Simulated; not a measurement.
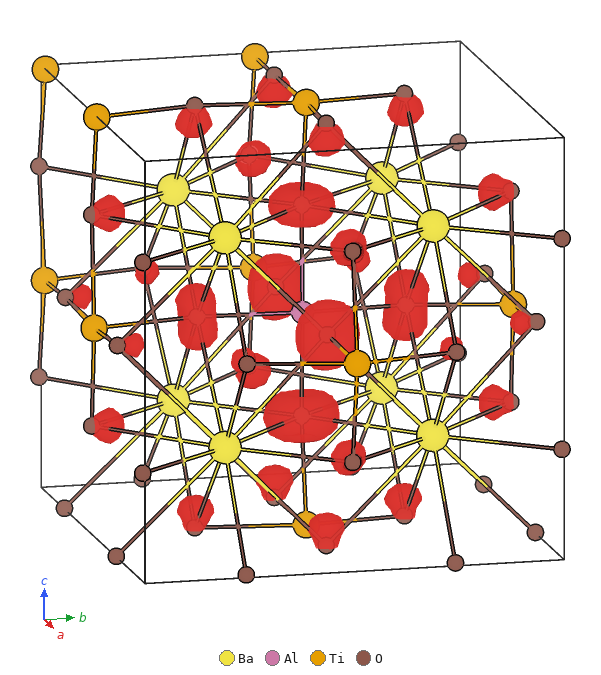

Al on a titanium site in BaTiO3 (40-site supercell, relaxed). Spin density (up less down): red surfaces at +0.02, none at −0.02 e/Å³, in the supercell (defect at the centre) seen slightly off an axis.

Host space group P4mm; k mesh 2×2×2, Gaussian smearing of 0.05 eV; spin-polarised. Periodic copies of the defect are only 8.0 Å apart, so its states may overlap. The defect started at one place with small seeded moments; other sites and spin states weren't tried.

Theory: DFT PBE, scalar-relativistic, plane waves, PAW.

Core electrons are frozen (PAW), so the fields are smoothed inside the atomic spheres.

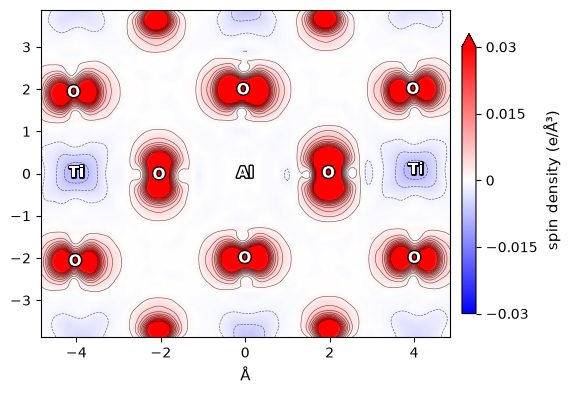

The same field as a map on a plane through the defect site (centre) and two of its neighbours; periodic copies of the defect may show near the edges.

### How large is the moment, and where does it sit?

The supercell carries 0.5 μB, not a whole number, so levels are partly filled under the smearing. The unpaired spin is partly localised: about 50 % of it stands above the even share that like atoms far from the site hold, and about 60 % lies on the seven atoms within 2.1 Å of the site, out of 40. The largest shares are on one O atom 2.0 Å from the site (15 %) and five O atoms 2.0 Å from the site (45 % together). Shares are sums over atomic cells sized by the Bader volumes. The cell has no gap at its Fermi level, so the moment rests on partly filled levels; PBE's spreading of carriers and the small cell can cause this, and an isolated defect may keep a whole moment. The cell has no gap at its Fermi level, and in so small a cell a shallow state also piles up near the site, so this doesn't show a bound level.

Timing: 3 timed runs behind this (inputs of 40 atoms) took 12 s to 11 min of wall time each, on 4 threads of AMD EPYC 7R43 (Zen 3). Launch command: `dft run input.yaml --threads 4 --pin off --max-ram 10240MiB --backend cpu --events-out ev --progress --plain --runs-dir out`. The hosts were shared, and the program was a development build.
